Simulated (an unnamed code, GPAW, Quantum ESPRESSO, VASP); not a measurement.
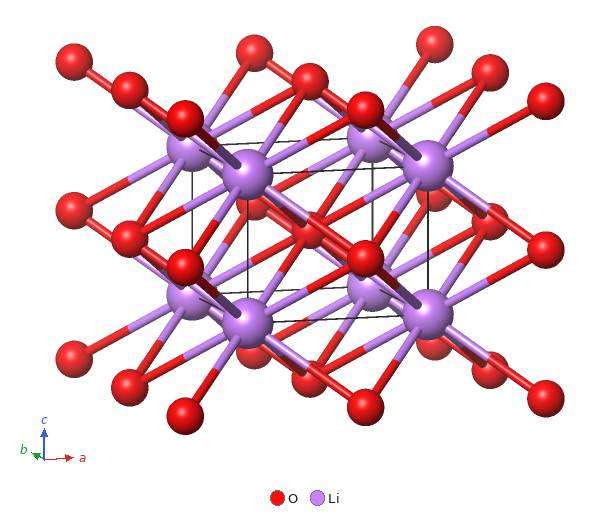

LiO, space group P4/mmm (No. 123), a = 2.672 Å, b = 2.672 Å, c = 2.132 Å, α = 90.00°, β = 90.00°, γ = 90.00° (7.61 Å³/atom). An orthographic ball-and-stick view of the structure, slightly off an axis. The frame is the conventional unit cell; atoms at its boundary are shown with their periodic copies. The bonded neighbours beyond the faces are included. The cell is a structure listed in the Materials Project. It needn't be the stable form of this composition.

The cell was scaled uniformly, at fixed shape and fractional positions, in five programs or potential sets. Alike in all runs: functional PBE; k mesh 10 × 10 × 12 on the run's cell of 2 atoms; occupations fermi-dirac, width 0.05 eV; no spin polarisation; no spin-orbit coupling.

Energies from VASP (PBE potentials, release 64 O, Li_sv):

| volume (Å³/atom) | E − E(lowest point) (meV/atom) |
| --- | --- |
| 7.152 | 4.92 |
| 7.304 | 1.41 |
| 7.456 | 0.00 |
| 7.608 | 0.51 |
| 7.760 | 2.73 |
| 7.912 | 6.49 |
| 8.065 | 11.61 |

What equilibrium volume and bulk modulus do these points give?

V0 = 7.49 Å³/atom, B0 = 96.3 GPa and B0′ = 4.3. V0 lies 1.6 % below the volume of the cell as given.

The same fit in all programs:

```tsv
program	V0 (Å³/atom)	B0 (GPa)	B0′
VASP (PBE potentials, release 64 O, Li_sv)	7.49	96.3	4.3
GPAW (PAW data 1.2.1)	7.62	97.5	4.3
Quantum ESPRESSO (SSSP 1.3 efficiency)	7.49	95.6	4.2
unnamed code (unnamed-code PAW soft_1)	?	?	?
unnamed-code LAPW (all-electron)	7.48	95.5	4.2
```

What does the unnamed code (unnamed-code PAW soft_1) give?

V0 = 7.49 Å³/atom, B0 = 95.4 GPa and B0′ = 4.2. The other rows span 7.48 to 7.62 Å³/atom and 95.5 to 97.5 GPa.

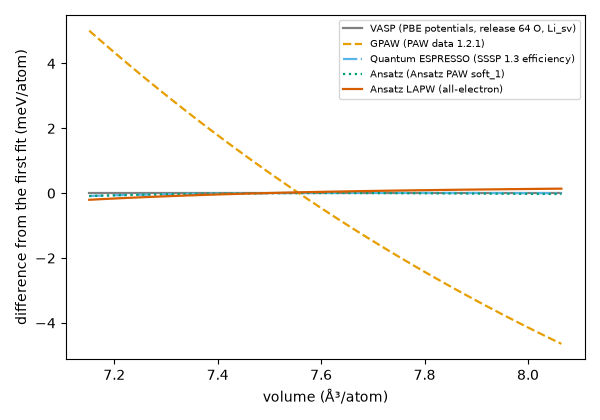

Each fitted curve, counted from its own minimum, less that of VASP (PBE potentials, release 64 O, Li_sv). With one functional throughout, the spread comes from potentials, basis sets and numerical settings; B0′ is uncertain by a few tenths over so narrow a range.

Notes on single rows: GPAW (PAW data 1.2.1): the data sets keep Ga 3d, Li 1s and Be 1s frozen, and some such compounds lay over 1.5 % in volume off other programs.

Caveat: the cell was scaled at fixed shape and fractional positions, which overstates the stiffness of a crystal with free parameters, most of all of layers and chains.

Wall times with 2 atoms in the input: PBE equation of state in the unnamed code (2 runs), 9.5 to 34 s each on one thread. The hosts were shared with other jobs. The unnamed code was a development build. Quantum ESPRESSO was version 7.5.
